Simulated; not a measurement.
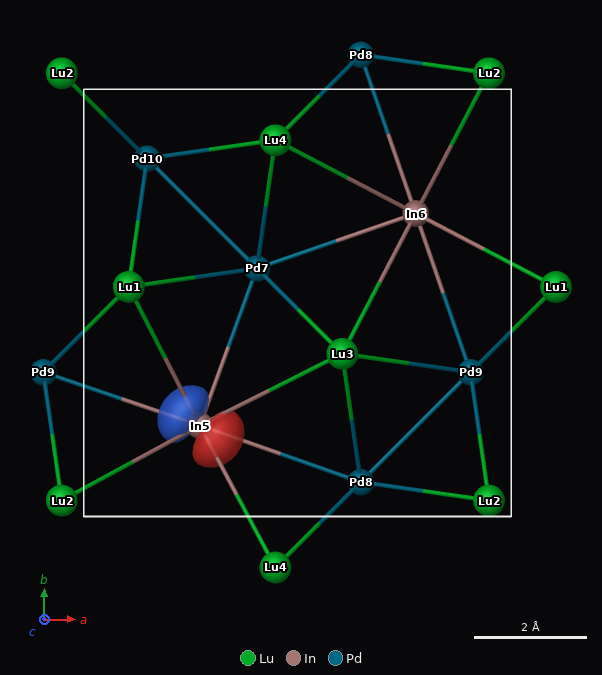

Lu2InPd2: one atom of the 10-atom cell (and its periodic copies) was moved a little. Density after less density before, blue at +0.3 and red at −0.3 e/Å³, seen along the c axis; cell a = 7.65 Å, b = 7.65 Å, c = 3.54 Å, α = 90.00°, β = 90.00°, γ = 90.00°. The lobes lie largely inside the PAW sphere, where the density is a smoothed one.

Space group P4/mbm; the calculation finds a residual pressure of about 3 GPa at this fixed cell. The cell comes from a database of computed structures, not from a measurement.

These are results of DFT PBE, scalar-relativistic, plane waves, PAW, not measurements.

> Which atom moved, and which way?

In5 moved towards the blue lobe, up and to the left in the picture. In the run the shift was 0.05 Å roughly along [−1 1 0] in the axes of the cell drawn.

> How much does the computed force on the atom change?

The force on it changes by 0.24 eV/Å along the move, against it: a stiffness of about 4.7 eV/Å² for this sublattice shift.

Run times: 10 min (moved atom) and 3.1 min (base cell), on 2 threads of Arm Neoverse N1, on a shared host.
